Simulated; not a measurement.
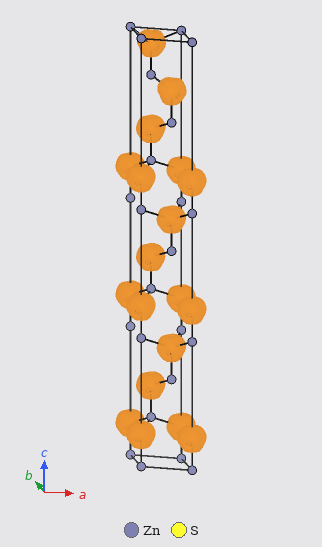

Figure. ZnS. Isosurface of the electron localisation function at 0.8 (orange), seen slightly off an axis. Core shells and regions of very low density are left out. Sticks mark near contacts.

Space group P3m1; a structure from a database of computed crystals, not necessarily the ambient phase; changed on purpose from its base cell (volume × 0.91, shape and atoms relaxed); computed pressure about 8 GPa in this cell.

Computed with DFT PBE, scalar-relativistic, plane waves, PAW.

Core electrons are frozen (PAW), and the valence fields are smoothed inside the atomic spheres.

The calculation's input:

```
crystal:
  lattice:
    - [3.7291889667, 0.0, 0.0]
    - [-1.8645944834, 3.2295723807, 0.0]
    - [0.0, 0.0, 30.4757448814]
  atoms:
    - { symbol: Zn, position: [0.0, 0.0, 0.5999058425] }
    - { symbol: Zn, position: [0.6666666667, 0.3333333333, 0.200107208] }
    - { symbol: Zn, position: [0.6666666667, 0.3333333333, 0.799933879] }
    - { symbol: Zn, position: [0.3333333333, 0.6666666667, 0.6998481914] }
    - { symbol: Zn, position: [0.0, 0.0, 0.3000572848] }
    - { symbol: Zn, position: [0.0, 0.0, 8.52886e-05] }
    - { symbol: Zn, position: [0.3333333333, 0.6666666667, 0.9000222922] }
    - { symbol: Zn, position: [0.6666666667, 0.3333333333, 0.4999563038] }
    - { symbol: Zn, position: [0.3333333333, 0.6666666667, 0.1001806748] }
    - { symbol: Zn, position: [0.3333333333, 0.6666666667, 0.4000067563] }
    - { symbol: S, position: [0.0, 0.0, 0.0751691226] }
    - { symbol: S, position: [0.0, 0.0, 0.6748624281] }
    - { symbol: S, position: [0.3333333333, 0.6666666667, 0.9749607642] }
    - { symbol: S, position: [0.3333333333, 0.6666666667, 0.4749645709] }
    - { symbol: S, position: [0.6666666667, 0.3333333333, 0.5749143706] }
    - { symbol: S, position: [0.3333333333, 0.6666666667, 0.774805618] }
    - { symbol: S, position: [0.6666666667, 0.3333333333, 0.2750663361] }
    - { symbol: S, position: [0.3333333333, 0.6666666667, 0.1751194241] }
    - { symbol: S, position: [0.0, 0.0, 0.3750148818] }
    - { symbol: S, position: [0.6666666667, 0.3333333333, 0.8750177322] }
basis:
  ecutwfc: 420
kpoints:
  mp_grid: { grid: [12, 12, 1] }
hamiltonian:
  xc: pbe
scf:
  occupations: { method: gaussian, width: 0.02 }
output:
  forces: true
  stress: true
  eigenvalues: true
  write_density: true
  write_potential: true
  elf: true
  volumetric_format: npy
relax:
  adjacent_minimum: "off"
  f_tol: 0.01
  max_steps: 30
  cell: { stress_tol: 0.1, fix: [volume] }
```

Run with:

```sh
dft run input.yaml --threads 4 --pin off --max-ram 10240MiB --backend cpu --events-out ev --progress --plain --runs-dir out
```

Below, planes, directions and counts refer to the conventional cell (a = 3.73 Å, b = 3.73 Å, c = 30.49 Å, α = 90.00°, β = 90.00°, γ = 120.00°).

The fields are those of the relaxed geometry.

Identify the bonds, lone pairs and shells in this picture.

Answer. The surface consists of ten regions wrapped around S (the valence shell of each), counted in one cell of 20 atoms. Any copies at cell faces, edges or corners count once.

Values along the shortest contacts:
Zn–S (2.28 Å): the ELF peaks at about 0.90 in the valence shell of S, 0.9 Å from its nucleus, and is about 0.55 at the midpoint.

Does the calculation give a band gap?

Answer. It is gapped, with a Kohn–Sham gap of 2.4 eV on the k-point mesh, an upper bound to the gap of this method.

Timing: the PBE fixed-volume relaxation behind this (20 atoms in its input) took 2.2 min (wall time) on 4 threads of Intel Xeon at 2.5 GHz (Skylake/Cascade Lake), with a peak memory of 1.4 GiB. The host was shared with other jobs. The program was a development build.
